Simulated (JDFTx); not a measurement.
# Geometry relaxation, with input and output: BaS (part 1 of 3)

BaS (2 atoms in the cell), computed with Kohn-Sham DFT of a periodic cell, RPBE with D3(BJ), PseudoDojo-SR-PBE-0.5-standard, no spin polarisation (JDFTx 1.7.0 (patched build)).

The structure derives from an entry of the Crystallography Open Database.

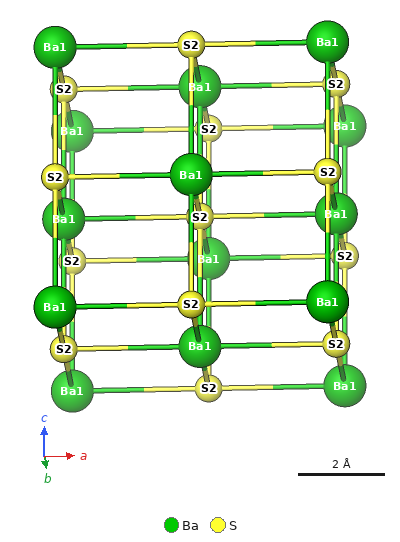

*The starting structure (ball-and-stick view of the cell 4 times as large as that of the calculation, set on its symmetry axes, seen at an oblique angle; atoms are numbered from 1 in the order of the input).*

Near neighbours in the crystal (not all of them lie inside the picture): Ba has 6 S at 3.19 Å; S has 6 Ba at 3.19 Å.

**Input file**
```
lattice \
    0.0000000000     6.0353128105     6.0353128105 \
    6.0353128105     0.0000000000     6.0353128105 \
    6.0353128105     6.0353128105     0.0000000000
coords-type Lattice
ion Ba     0.0000000000     0.0000000000     0.0000000000 1
ion S      0.5000000000     0.5000000000     0.5000000000 1

ion-species pseudo/Ba.upf
ion-species pseudo/S.upf
elec-cutoff 26 208
elec-ex-corr gga-x-rpbe gga-c-pbe
van-der-waals D3BJ
kpoint-folding 7 7 7
elec-smearing Fermi 0.0018374661
elec-n-bands 14
electronic-SCF nIterations 100 energyDiffThreshold 1e-09
electronic-minimize nIterations 30 energyDiffThreshold 1e-7
forces-output-coords Cartesian
lattice-minimize nIterations 40 energyDiffThreshold 1e-6

dump-name run.$VAR
dump End Ecomponents EigStats BandEigs Kpoints Forces Stress
```

Launched with:
```bash
jdftx -c 1 -i BaS.in -o BaS.out
```

**Log**
```
*************** JDFTx 1.7.0 (patched build) ***************

Input parsed successfully to the following command list (including defaults):
[... the input with its defaults ...]

---------- Setting up symmetries ----------

Found 48 point-group symmetries of the bravais lattice
Found 48 space-group symmetries with basis
Applied RMS atom displacement 0 bohrs to make symmetries exact.

---------- Initializing the Grid ----------
R =
[            0      6.03531      6.03531  ]
[      6.03531            0      6.03531  ]
[      6.03531      6.03531            0  ]
unit cell volume = 439.673
G =
[  -0.520535   0.520535   0.520535  ]
[   0.520535  -0.520535   0.520535  ]
[   0.520535   0.520535  -0.520535  ]
Minimum fftbox size, Smin = [  56  56  56  ]
Chosen fftbox size, S = [  56  56  56  ]

---------- Initializing tighter grid for wavefunction operations ----------
R =
[            0      6.03531      6.03531  ]
[      6.03531            0      6.03531  ]
[      6.03531      6.03531            0  ]
unit cell volume = 439.673
G =
[  -0.520535   0.520535   0.520535  ]
[   0.520535  -0.520535   0.520535  ]
[   0.520535   0.520535  -0.520535  ]
Minimum fftbox size, Smin = [  40  40  40  ]
Chosen fftbox size, S = [  40  40  40  ]

---------- Exchange Correlation functional ----------
Initialized LibXC exchange functional 'Hammer, Hansen, and Norskov'
Initialized LibXC correlation functional 'Perdew, Burke & Ernzerhof'

---------- Setting up pseudopotentials ----------
Width of ionic core gaussian charges (only for fluid interactions / plotting) set to 0

Reading pseudopotential file 'pseudo/Ba.upf':
  'Ba' pseudopotential, 'PBE' functional
  Generated using ONCVPSP code by D. R. Hamann
  10 valence electrons, 3 orbitals, 8 projectors, 1001 radial grid points, with lMax = 3
    5S    l: 0   occupation:  2.0   eigenvalue: -1.237518
    5P    l: 1   occupation:  6.0   eigenvalue: -0.688554
    6S    l: 0   occupation:  2.0   eigenvalue: -0.118700
  Core radius for overlap checks: 2.05 bohrs.

Reading pseudopotential file 'pseudo/S.upf':
  'S' pseudopotential, 'PBE' functional
  Generated using ONCVPSP code by D. R. Hamann
  6 valence electrons, 2 orbitals, 6 projectors, 1001 radial grid points, with lMax = 2
    3S    l: 0   occupation:  2.0   eigenvalue: -0.634163
    3P    l: 1   occupation:  4.0   eigenvalue: -0.257567
  Core radius for overlap checks: 1.43 bohrs.

Initialized 2 species with 2 total atoms.

Folded 1 k-points by 7x7x7 to 343 k-points.

---------- Setting up k-points, bands, fillings ----------
Reduced to 20 k-points under symmetry.
Computing the number of bands and number of electrons
Calculating initial fillings.
nElectrons:  16.000000   nBands: 14   nStates: 20

----- Setting up reduced wavefunction bases (one per k-point) -----
average nbasis = 2785.216 , ideal nbasis = 2784.091

Initializing DFT-D3(BJ) calculator:
	Parameters set for gga-rpbe functional
	s6:  1.000  s8:  0.832
	a1:  0.182  a2:  4.009
	Per-atom parameters loaded for:
	Ba:  sqrtQ[a0]: 10.157  Rcov[a0]:  3.326  CN: [ 0.00 0.98 1.85 ]
	 S:  sqrtQ[a0]:  4.041  Rcov[a0]:  1.928  CN: [ 0.00 0.99 1.99 ]

---------- Setting up ewald sum ----------
Optimum gaussian width for ewald sums = 2.741135 bohr.
Real space sum over 1331 unit cells with max indices [  5  5  5  ]
Reciprocal space sum over 2197 terms with max indices [  6  6  6  ]

Computing DFT-D3 correction:
# coordination-number Ba 13.594
# coordination-number S 5.654
# diagonal-C6 Ba 716.55
# diagonal-C6 S 125.81
EvdW_6 =   -0.034442
EvdW_8 =   -0.088837

---------- Allocating electronic variables ----------
Initializing wave functions:  linear combination of atomic orbitals
Note: number of bands (14) exceeds available atomic orbitals (9)
Ba pseudo-atom occupations:   s ( 2 2 )  p ( 6 )
S pseudo-atom occupations:   s ( 2 )  p ( 4 )
	FillingsUpdate:  mu: +0.388563371  nElectrons: 16.000000
LCAOMinimize: Iter:   0  F: -36.0562682630836093  |grad|_K:  5.896e-03  alpha:  1.000e+00
	FillingsUpdate:  mu: +0.339955730  nElectrons: 16.000000
LCAOMinimize: Iter:   1  F: -36.1044793577294669  |grad|_K:  3.017e-04  alpha:  5.908e-01  linmin: -3.842e-01  cgtest:  8.264e-01
LCAOMinimize: Encountered beta<0, resetting CG.
[... 6 lines of inner loops ...]
LCAOMinimize: Iter:   4  F: -36.1045863016959956  |grad|_K:  4.156e-07  alpha:  6.182e-01  linmin:  1.985e-05  cgtest: -5.870e-05
	FillingsUpdate:  mu: +0.337614435  nElectrons: 16.000000
LCAOMinimize: Iter:   5  F: -36.1045863019891868  |grad|_K:  1.907e-08  alpha:  8.658e-01  linmin:  3.352e-03  cgtest: -1.942e-02
LCAOMinimize: Converged (|Delta F|<1.000000e-06 for 2 iters).

--------- Lattice Minimization ---------

Computing DFT-D3 correction:
# coordination-number Ba 13.594
# coordination-number S 5.654
# diagonal-C6 Ba 716.55
# diagonal-C6 S 125.81
EvdW_6 =   -0.034442
EvdW_8 =   -0.088837

-------- Electronic minimization -----------
Will mix electronic density at each iteration.
	FillingsUpdate:  mu: +0.337614435  nElectrons: 16.000000
	FillingsUpdate:  mu: +0.287866736  nElectrons: 16.000000
SCF: Cycle:  0   F: -36.129996621123304   dF: -2.541e-02   |Residual|: 1.760e-01   |deigs|: 1.804e-01
	FillingsUpdate:  mu: +0.265013212  nElectrons: 16.000000
SCF: Cycle:  1   F: -36.212071545645436   dF: -8.207e-02   |Residual|: 2.994e-02   |deigs|: 2.799e-02
	FillingsUpdate:  mu: +0.261315094  nElectrons: 16.000000
SCF: Cycle:  2   F: -36.215286699521016   dF: -3.215e-03   |Residual|: 1.079e-02   |deigs|: 5.389e-03
	FillingsUpdate:  mu: +0.262386901  nElectrons: 16.000000
SCF: Cycle:  3   F: -36.215587291364010   dF: -3.006e-04   |Residual|: 2.097e-03   |deigs|: 1.981e-03
	FillingsUpdate:  mu: +0.262495717  nElectrons: 16.000000
SCF: Cycle:  4   F: -36.215741113055337   dF: -1.538e-04   |Residual|: 1.576e-03   |deigs|: 3.898e-04
	FillingsUpdate:  mu: +0.262846816  nElectrons: 16.000000
SCF: Cycle:  5   F: -36.215837392134361   dF: -9.628e-05   |Residual|: 6.291e-04   |deigs|: 3.064e-04
	FillingsUpdate:  mu: +0.262946073  nElectrons: 16.000000
SCF: Cycle:  6   F: -36.215893854089117   dF: -5.646e-05   |Residual|: 2.719e-04   |deigs|: 2.083e-04
	FillingsUpdate:  mu: +0.263055538  nElectrons: 16.000000
SCF: Cycle:  7   F: -36.215928187974320   dF: -3.433e-05   |Residual|: 1.780e-04   |deigs|: 1.801e-04
	FillingsUpdate:  mu: +0.263028912  nElectrons: 16.000000
SCF: Cycle:  8   F: -36.215949331665662   dF: -2.114e-05   |Residual|: 1.861e-04   |deigs|: 1.777e-04
	FillingsUpdate:  mu: +0.263018835  nElectrons: 16.000000
SCF: Cycle:  9   F: -36.215962262352868   dF: -1.293e-05   |Residual|: 2.527e-04   |deigs|: 1.429e-04
	FillingsUpdate:  mu: +0.263034687  nElectrons: 16.000000
SCF: Cycle: 10   F: -36.215969510635212   dF: -7.248e-06   |Residual|: 4.971e-04   |deigs|: 1.285e-04
	FillingsUpdate:  mu: +0.263028154  nElectrons: 16.000000
SCF: Cycle: 11   F: -36.215974609258524   dF: -5.099e-06   |Residual|: 2.730e-04   |deigs|: 1.143e-04
	FillingsUpdate:  mu: +0.263003651  nElectrons: 16.000000
SCF: Cycle: 12   F: -36.215977971762840   dF: -3.363e-06   |Residual|: 2.969e-04   |deigs|: 1.360e-04
	FillingsUpdate:  mu: +0.263006090  nElectrons: 16.000000
SCF: Cycle: 13   F: -36.215980595874122   dF: -2.624e-06   |Residual|: 3.496e-04   |deigs|: 1.251e-04
	FillingsUpdate:  mu: +0.263026104  nElectrons: 16.000000
SCF: Cycle: 14   F: -36.215982563669584   dF: -1.968e-06   |Residual|: 4.055e-04   |deigs|: 1.887e-04
	FillingsUpdate:  mu: +0.263024777  nElectrons: 16.000000
SCF: Cycle: 15   F: -36.215983554399081   dF: -9.907e-07   |Residual|: 3.993e-04   |deigs|: 6.291e-05
	FillingsUpdate:  mu: +0.263029892  nElectrons: 16.000000
SCF: Cycle: 16   F: -36.215984331651590   dF: -7.773e-07   |Residual|: 5.291e-04   |deigs|: 1.097e-04
	FillingsUpdate:  mu: +0.263020375  nElectrons: 16.000000
SCF: Cycle: 17   F: -36.215985406837035   dF: -1.075e-06   |Residual|: 2.400e-04   |deigs|: 1.158e-04
	FillingsUpdate:  mu: +0.263012886  nElectrons: 16.000000
SCF: Cycle: 18   F: -36.215985488387865   dF: -8.155e-08   |Residual|: 4.352e-04   |deigs|: 1.422e-04
	FillingsUpdate:  mu: +0.263016522  nElectrons: 16.000000
SCF: Cycle: 19   F: -36.215986126890769   dF: -6.385e-07   |Residual|: 1.413e-04   |deigs|: 1.558e-04
	FillingsUpdate:  mu: +0.263015827  nElectrons: 16.000000
SCF: Cycle: 20   F: -36.215986278556954   dF: -1.517e-07   |Residual|: 8.505e-05   |deigs|: 3.757e-05
	FillingsUpdate:  mu: +0.263014332  nElectrons: 16.000000
SCF: Cycle: 21   F: -36.215986489285690   dF: -2.107e-07   |Residual|: 2.325e-05   |deigs|: 7.176e-05
	FillingsUpdate:  mu: +0.263012411  nElectrons: 16.000000
SCF: Cycle: 22   F: -36.215986576945092   dF: -8.766e-08   |Residual|: 3.539e-05   |deigs|: 3.242e-05
	FillingsUpdate:  mu: +0.263011297  nElectrons: 16.000000
SCF: Cycle: 23   F: -36.215986689749556   dF: -1.128e-07   |Residual|: 1.780e-05   |deigs|: 5.845e-05
	FillingsUpdate:  mu: +0.263009671  nElectrons: 16.000000
SCF: Cycle: 24   F: -36.215986744994154   dF: -5.524e-08   |Residual|: 7.227e-06   |deigs|: 3.004e-05
	FillingsUpdate:  mu: +0.263009551  nElectrons: 16.000000
SCF: Cycle: 25   F: -36.215986795357836   dF: -5.036e-08   |Residual|: 4.330e-06   |deigs|: 4.442e-05
	FillingsUpdate:  mu: +0.263009799  nElectrons: 16.000000
SCF: Cycle: 26   F: -36.215986823816024   dF: -2.846e-08   |Residual|: 4.047e-06   |deigs|: 3.322e-05
	FillingsUpdate:  mu: +0.263009412  nElectrons: 16.000000
SCF: Cycle: 27   F: -36.215986852255938   dF: -2.844e-08   |Residual|: 6.015e-06   |deigs|: 3.915e-05
	FillingsUpdate:  mu: +0.263009466  nElectrons: 16.000000
SCF: Cycle: 28   F: -36.215986865700629   dF: -1.344e-08   |Residual|: 9.548e-06   |deigs|: 2.684e-05
	FillingsUpdate:  mu: +0.263009739  nElectrons: 16.000000
SCF: Cycle: 29   F: -36.215986880314034   dF: -1.461e-08   |Residual|: 1.047e-05   |deigs|: 3.082e-05
	FillingsUpdate:  mu: +0.263009552  nElectrons: 16.000000
SCF: Cycle: 30   F: -36.215986888416175   dF: -8.102e-09   |Residual|: 9.577e-06   |deigs|: 2.321e-05
	FillingsUpdate:  mu: +0.263009263  nElectrons: 16.000000
SCF: Cycle: 31   F: -36.215986895541057   dF: -7.125e-09   |Residual|: 1.094e-05   |deigs|: 2.496e-05
	FillingsUpdate:  mu: +0.263009999  nElectrons: 16.000000
SCF: Cycle: 32   F: -36.215986899475979   dF: -3.935e-09   |Residual|: 1.530e-05   |deigs|: 1.823e-05
	FillingsUpdate:  mu: +0.263008998  nElectrons: 16.000000
SCF: Cycle: 33   F: -36.215986903428906   dF: -3.953e-09   |Residual|: 1.343e-05   |deigs|: 2.130e-05
	FillingsUpdate:  mu: +0.263008357  nElectrons: 16.000000
SCF: Cycle: 34   F: -36.215986905996651   dF: -2.568e-09   |Residual|: 7.676e-06   |deigs|: 1.666e-05
	FillingsUpdate:  mu: +0.263008763  nElectrons: 16.000000
SCF: Cycle: 35   F: -36.215986907963355   dF: -1.967e-09   |Residual|: 5.070e-06   |deigs|: 1.835e-05
	FillingsUpdate:  mu: +0.263009002  nElectrons: 16.000000
SCF: Cycle: 36   F: -36.215986908989514   dF: -1.026e-09   |Residual|: 3.282e-06   |deigs|: 1.327e-05
	FillingsUpdate:  mu: +0.263009076  nElectrons: 16.000000
SCF: Cycle: 37   F: -36.215986910024689   dF: -1.035e-09   |Residual|: 3.516e-06   |deigs|: 1.601e-05
	FillingsUpdate:  mu: +0.263009225  nElectrons: 16.000000
SCF: Cycle: 38   F: -36.215986910749947   dF: -7.253e-10   |Residual|: 2.663e-06   |deigs|: 1.487e-05
	FillingsUpdate:  mu: +0.263009392  nElectrons: 16.000000
SCF: Cycle: 39   F: -36.215986911243775   dF: -4.938e-10   |Residual|: 1.503e-06   |deigs|: 1.086e-05
SCF: Converged (|Delta E|<1.000000e-09 for 2 iters).

Setting wave functions to eigenvectors of Hamiltonian

Computing DFT-D3 correction:
# coordination-number Ba 13.594
# coordination-number S 5.654
# diagonal-C6 Ba 716.55
# diagonal-C6 S 125.81
EvdW_6 =   -0.034442
EvdW_8 =   -0.088837
# Lattice vectors:
R =
[            0      6.03531      6.03531  ]
[      6.03531            0      6.03531  ]
[      6.03531      6.03531            0  ]
unit cell volume = 439.673

# Strain tensor in Cartesian coordinates:
[            0            0            0  ]
[            0            0            0  ]
[            0            0            0  ]

# Stress tensor in Cartesian coordinates [Eh/a0^3]:
[  0.000372151            0            0  ]
[            0  0.000372151            0  ]
[            0            0  0.000372151  ]

# Ionic positions in lattice coordinates:
ion Ba   0.000000000000000   0.000000000000000   0.000000000000000 1
ion S   0.500000000000000   0.500000000000000   0.500000000000000 1

# Forces in Cartesian coordinates:
force Ba   0.000000000000000  -0.000000000000000  -0.000000000000000 1
force S  -0.000000000000000  -0.000000000000000  -0.000000000000000 1

# Energy components:
   Eewald =      -31.2456541999303354
       EH =        4.6472490379148157
     Eloc =      -18.6340853538968716
      Enl =        5.3724996852255300
     EvdW =       -0.1232795897114932
      Exc =       -9.8201882498449145
 Exc_core =        3.0922429743830735
       KE =       10.4952287846165380
-------------------------------------
     Etot =      -36.2159869112436610
       TS =        0.0000000000001139
-------------------------------------
        F =      -36.2159869112437747

LatticeMinimize: Iter:   0  F: -36.215986911243775  |grad|_K:  3.727e-02

#--- Lowdin population analysis ---
# oxidation-state Ba +1.612
# oxidation-state S -1.340

Computing DFT-D3 correction:
# coordination-number Ba 13.748
# coordination-number S 5.677
# diagonal-C6 Ba 716.55
# diagonal-C6 S 125.81
EvdW_6 =   -0.034834
EvdW_8 =   -0.090129

-------- Electronic minimization -----------
Will mix electronic density at each iteration.
	FillingsUpdate:  mu: +0.263009392  nElectrons: 16.000000
	FillingsUpdate:  mu: +0.265378192  nElectrons: 16.000000
SCF: Cycle:  0   F: -36.217344297501825   dF: -1.831e-05   |Residual|: 2.608e-03   |deigs|: 7.567e-05
	FillingsUpdate:  mu: +0.265665978  nElectrons: 16.000000
SCF: Cycle:  1   F: -36.217358966327886   dF: -1.467e-05   |Residual|: 6.592e-04   |deigs|: 3.409e-04
	FillingsUpdate:  mu: +0.265753016  nElectrons: 16.000000
SCF: Cycle:  2   F: -36.217360300862822   dF: -1.335e-06   |Residual|: 1.712e-04   |deigs|: 1.292e-04
	FillingsUpdate:  mu: +0.265729912  nElectrons: 16.000000
SCF: Cycle:  3   F: -36.217360337902342   dF: -3.704e-08   |Residual|: 6.225e-05   |deigs|: 3.177e-05
	FillingsUpdate:  mu: +0.265737634  nElectrons: 16.000000
SCF: Cycle:  4   F: -36.217360359063505   dF: -2.116e-08   |Residual|: 2.996e-05   |deigs|: 1.746e-05
	FillingsUpdate:  mu: +0.265730485  nElectrons: 16.000000
SCF: Cycle:  5   F: -36.217360363932215   dF: -4.869e-09   |Residual|: 1.828e-05   |deigs|: 9.660e-06
	FillingsUpdate:  mu: +0.265731252  nElectrons: 16.000000
SCF: Cycle:  6   F: -36.217360367752342   dF: -3.820e-09   |Residual|: 3.655e-06   |deigs|: 7.200e-06
	FillingsUpdate:  mu: +0.265730908  nElectrons: 16.000000
SCF: Cycle:  7   F: -36.217360369373424   dF: -1.621e-09   |Residual|: 3.562e-06   |deigs|: 6.148e-06
	FillingsUpdate:  mu: +0.265730908  nElectrons: 16.000000
SCF: Cycle:  8   F: -36.217360370732585   dF: -1.359e-09   |Residual|: 4.505e-06   |deigs|: 1.121e-05
	FillingsUpdate:  mu: +0.265730568  nElectrons: 16.000000
SCF: Cycle:  9   F: -36.217360371437302   dF: -7.047e-10   |Residual|: 5.044e-06   |deigs|: 6.134e-06
	FillingsUpdate:  mu: +0.265731059  nElectrons: 16.000000
SCF: Cycle: 10   F: -36.217360372126031   dF: -6.887e-10   |Residual|: 7.269e-06   |deigs|: 1.038e-05
SCF: Converged (|Delta E|<1.000000e-09 for 2 iters).

Setting wave functions to eigenvectors of Hamiltonian

Computing DFT-D3 correction:
# coordination-number Ba 13.748
# coordination-number S 5.677
# diagonal-C6 Ba 716.55
# diagonal-C6 S 125.81
EvdW_6 =   -0.034834
EvdW_8 =   -0.090129
LatticeMinimize: 	Wolfe criterion not satisfied: alpha: 1  (E-E0)/|gdotd0|: -0.988743  gdotd/gdotd0: 0.974617 (taking cubic step)

Computing DFT-D3 correction:
# coordination-number Ba 14.050
# coordination-number S 5.720
# diagonal-C6 Ba 716.55
# diagonal-C6 S 125.81
EvdW_6 =   -0.035628
EvdW_8 =   -0.092747

-------- Electronic minimization -----------
Will mix electronic density at each iteration.
	FillingsUpdate:  mu: +0.265731059  nElectrons: 16.000000
	FillingsUpdate:  mu: +0.270552851  nElectrons: 16.000000
SCF: Cycle:  0   F: -36.219940229397587   dF: -7.651e-05   |Residual|: 5.198e-03   |deigs|: 2.879e-04
	FillingsUpdate:  mu: +0.271117702  nElectrons: 16.000000
SCF: Cycle:  1   F: -36.219997396329084   dF: -5.717e-05   |Residual|: 1.316e-03   |deigs|: 6.698e-04
	FillingsUpdate:  mu: +0.271291820  nElectrons: 16.000000
[... 11 further cycles ...]
SCF: Cycle: 13   F: -36.220002817552924   dF: -5.034e-10   |Residual|: 6.708e-06   |deigs|: 6.045e-06
	FillingsUpdate:  mu: +0.271249489  nElectrons: 16.000000
SCF: Cycle: 14   F: -36.220002818195496   dF: -6.426e-10   |Residual|: 7.051e-06   |deigs|: 1.293e-05
SCF: Converged (|Delta E|<1.000000e-09 for 2 iters).

Setting wave functions to eigenvectors of Hamiltonian

Computing DFT-D3 correction:
# coordination-number Ba 14.050
# coordination-number S 5.720
# diagonal-C6 Ba 716.55
# diagonal-C6 S 125.81
EvdW_6 =   -0.035628
EvdW_8 =   -0.092747
LatticeMinimize: 	Wolfe criterion not satisfied: alpha: 3  (E-E0)/|gdotd0|: -2.89102  gdotd/gdotd0: 0.921681 (taking cubic step)

Computing DFT-D3 correction:
# coordination-number Ba 14.625
# coordination-number S 5.797
# diagonal-C6 Ba 716.55
# diagonal-C6 S 125.81
EvdW_6 =   -0.037255
EvdW_8 =   -0.098123

-------- Electronic minimization -----------
Will mix electronic density at each iteration.
	FillingsUpdate:  mu: +0.271249489  nElectrons: 16.000000
	FillingsUpdate:  mu: +0.281255093  nElectrons: 16.000000
SCF: Cycle:  0   F: -36.224595860690641   dF: -3.302e-04   |Residual|: 1.028e-02   |deigs|: 1.205e-03
	FillingsUpdate:  mu: +0.282353623  nElectrons: 16.000000
SCF: Cycle:  1   F: -36.224814783555829   dF: -2.189e-04   |Residual|: 2.643e-03   |deigs|: 1.293e-03
	FillingsUpdate:  mu: +0.282710045  nElectrons: 16.000000
[... 14 further cycles ...]
SCF: Cycle: 16   F: -36.224835350473327   dF: -3.594e-10   |Residual|: 3.059e-05   |deigs|: 1.509e-05
	FillingsUpdate:  mu: +0.282618124  nElectrons: 16.000000
SCF: Cycle: 17   F: -36.224835351231370   dF: -7.580e-10   |Residual|: 2.674e-05   |deigs|: 2.898e-05
SCF: Converged (|Delta E|<1.000000e-09 for 2 iters).

Setting wave functions to eigenvectors of Hamiltonian

Computing DFT-D3 correction:
# coordination-number Ba 14.625
# coordination-number S 5.797
# diagonal-C6 Ba 716.55
# diagonal-C6 S 125.81
EvdW_6 =   -0.037255
EvdW_8 =   -0.098123
# Lattice vectors:
R =
[            0      5.91644      5.91644  ]
[      5.91644            0      5.91644  ]
[      5.91644      5.91644            0  ]
unit cell volume = 414.2

# Strain tensor in Cartesian coordinates:
[    -0.019697            0            0  ]
[            0    -0.019697            0  ]
[            0            0    -0.019697  ]

# Stress tensor in Cartesian coordinates [Eh/a0^3]:
[  0.000318251            0            0  ]
[            0  0.000318251            0  ]
[            0            0  0.000318251  ]
```

The RPBE+D3(BJ) cell relaxation behind this (2 atoms in its input) took 5.2 min of wall time on one thread of Arm Neoverse V2. The host was shared, so the time is rough.
